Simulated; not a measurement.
System: CaZn.

```xyz
2
Lattice="3.9182 0.0000 0.0000 -1.9591 3.3932 0.0000 0.0000 0.0000 4.5472" Properties=species:S:1:pos:R:3 pbc="T T T"
Ca    0.0000    0.0000    0.0000
Zn    1.9591    1.1311    2.2736
```

Space group P-6m2; a structure from a database of computed crystals, not necessarily the ambient phase; changed on purpose from its base cell (strain +0.000 along x and y, +0.050 along z, atoms carried along); computed pressure about −2 GPa in this cell.

These are results of DFT r2SCAN, scalar-relativistic, plane waves, PAW, not measurements.

**Predict the valence pseudo-density and electron localisation function between the atoms.**

Ca–Zn (3.21 Å): ρ is about 0.1 e/Å³ halfway; the ELF is about 0.25 at the midpoint; no shared electron pair shows on this line.

**Metal or insulator at this level of theory?**

It has no gap at the Fermi level in this calculation.

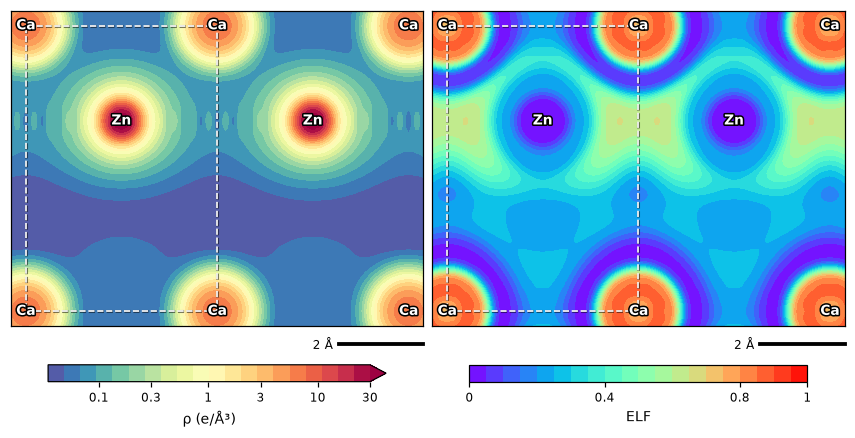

Computed valence pseudo-density and electron localisation function on the (110) plane of the conventional cell, in this order. 

The density is the valence pseudo-density of a PAW calculation; it isn't the true density close to the nuclei.

The r2SCAN single point behind this (2 atoms in its input) took 18 s (wall time) on one thread (processor not recorded). Command: `dft run input.yaml --threads 1 --pin off --max-ram 1228MiB --backend cpu --events-out ev --progress --plain --runs-dir out`. The program was a development build.
